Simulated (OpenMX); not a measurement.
**I: 7 runs along one coordinate**

System: I (4 atoms in the cell).
Method: Kohn-Sham DFT of a periodic cell, LDA, OpenMX 2013 LDA set, no spin polarisation (OpenMX 3.8.5).

The 7 runs differ only in the geometry, by an even scaling of the cell at fixed fractional positions. The structure derives from an entry of the Crystallography Open Database.

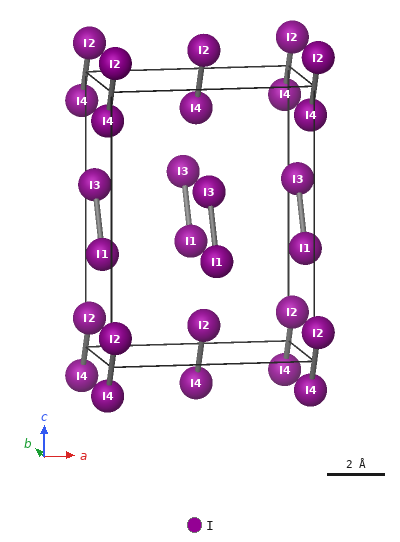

Figure 1. The structure of run 4 (ball-and-stick view of the cell 2 times as large as that of the calculation, set on its symmetry axes, seen slightly off an axis; atoms are numbered from 1 in the order of the input). An atom can appear more than once, as a periodic image.

**Input of run 4**
```
System.CurrrentDirectory             ./
System.Name                          I
DATA.PATH                            ./DFT_DATA13
level.of.stdout                      1
level.of.fileout                     1
Species.Number                       1
<Definition.of.Atomic.Species
  I   I7.0-s3p2d2f1          I_CA13
Definition.of.Atomic.Species>

Atoms.Number                         4
Atoms.SpeciesAndCoordinates.Unit     FRAC
<Atoms.SpeciesAndCoordinates
    1  I     0.6493000000    0.3507000000    0.3844000000   3.500  3.500
    2  I     0.1493000000    0.8507000000    0.1156000000   3.500  3.500
    3  I     0.3507000000    0.6493000000    0.6156000000   3.500  3.500
    4  I     0.8507000000    0.1493000000    0.8844000000   3.500  3.500
Atoms.SpeciesAndCoordinates>

Atoms.UnitVectors.Unit               Ang
<Atoms.UnitVectors
     3.6350350000   -2.3950200000    0.0000000000
     3.6350350000    2.3950200000    0.0000000000
     0.0000000000    0.0000000000    9.7934400000
Atoms.UnitVectors>

scf.XcType                           LDA
scf.SpinPolarization                 off
scf.ElectronicTemperature            580.226
scf.energycutoff                     300.0
scf.maxIter                          100
scf.EigenvalueSolver                 band
scf.Kgrid                            7 7 3
scf.Mixing.Type                      rmm-diisk
scf.Init.Mixing.Weight               0.05
scf.Min.Mixing.Weight                0.001
scf.Max.Mixing.Weight                0.3
scf.Mixing.History                   25
scf.Mixing.StartPulay                8
scf.criterion                        1.0e-8
scf.stress.tensor                    on
MD.Type                              nomd
Band.dispersion                      on
Band.Nkpath                          12
<Band.kpath
    8   0.000000  0.000000  0.000000    0.358528 -0.358528  0.000000  G X
    5   0.358528 -0.358528  0.000000    0.000000 -0.500000  0.000000  X S
    4   0.000000 -0.500000  0.000000    0.000000 -0.500000 -0.500000  S R
    5   0.000000 -0.500000 -0.500000    0.358528 -0.358528 -0.500000  R A
    8   0.358528 -0.358528 -0.500000    0.000000  0.000000 -0.500000  A Z
    4   0.000000  0.000000 -0.500000    0.000000  0.000000  0.000000  Z G
    8   0.000000  0.000000  0.000000   -0.500000 -0.500000  0.000000  G Y
    4  -0.500000 -0.500000  0.000000   -0.358528 -0.641472  0.000000  Y X1
    4  -0.358528 -0.641472  0.000000   -0.358528 -0.641472 -0.500000  X1 A1
    4  -0.358528 -0.641472 -0.500000   -0.500000 -0.500000 -0.500000  A1 T
    4  -0.500000 -0.500000 -0.500000   -0.500000 -0.500000  0.000000  T Y
    8   0.000000  0.000000 -0.500000   -0.500000 -0.500000 -0.500000  Z T
Band.kpath>
```

Command:
```bash
openmx I.dat -nt 1 > I.std
```

Run 2 has the same physical settings and fractional positions; its lattice vectors (Å) are:
```
   3.585907   -2.362651    0.000000
   3.585907    2.362651    0.000000
   0.000000    0.000000    9.661080
```

**Results, with one run withheld**

```csv
run,volume per atom (Å³),"free energy per atom, from the lowest run given (meV)",gap on the mesh (eV)
1,40.073,3.07,1.27
2,40.926,?,?
3,41.778,0.00,1.20
4,42.631,3.00,1.16
5,43.483,8.60,1.12
6,44.336,16.47,1.08
7,45.189,26.31,1.04
```

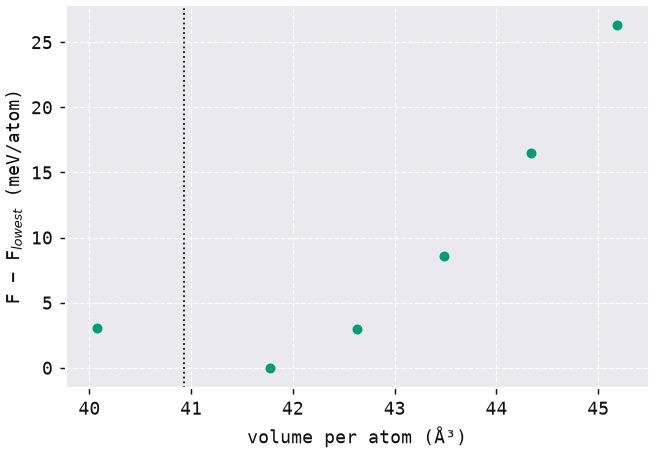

Figure 2. Free energy per atom of the runs given; the dotted line marks run 2.

Estimate the energy of run 2 from the others.

A cubic polynomial in V^(−2/3) (the Birch–Murnaghan form), fitted to the 6 runs given, misses them by at most 0.01 meV per atom. With x = V^(−2/3) − 0.08165 Å⁻², it reads F = 4.2849 − 4657.3 x + 1.1286e+06 x² + 7.6113e+06 x³ (meV per atom). At run 2 it gives −0.12 meV per atom, and the run itself gives −0.12. The fit has its minimum at 41.317 Å³ per atom, where V d²F/dV² gives 28.3 GPa. Cell shape and fractional positions are held, so this is the stiffness under even scaling; the relaxed bulk modulus wasn't computed and can be far lower in a crystal of layers, chains or molecules like this one. The gap on the mesh goes, without turning, from 1.27 eV in run 1 to 1.04 eV in run 7; run 2 has 1.24 eV. These are gaps of this functional on this mesh, which can miss the band edges; they aren't the measured gap.

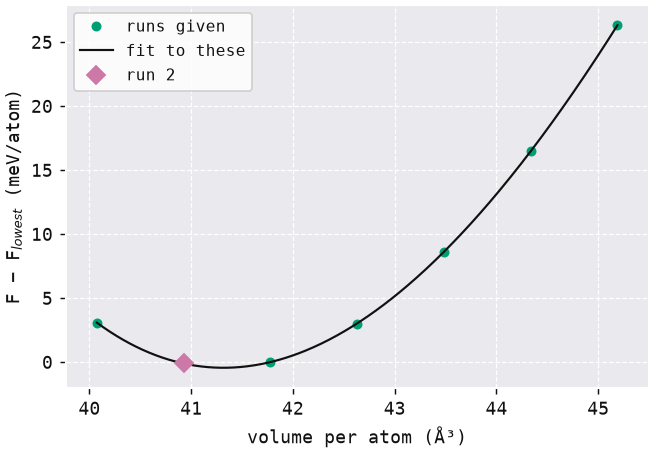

Figure 3. The fit and the withheld run.

**Some lines of the output (run 2)**
```
[...]
  Cell_Volume =   1104.716254627540 (Bohr^3)
        Total energy (Hartree) at MD = 1
   kloop=0
   kloop=1
   kloop=73
```

Notes: With a small basis of atomic orbitals these values can differ much from converged plane-wave results.

Wall time of the runs with 4 atoms in the input: LDA single point (6 runs), 71 to 82 s each; LDA band structure, 82 s. They ran on one thread of Arm Neoverse V2. Each time covers all that its run computed. The hosts were shared with other jobs.
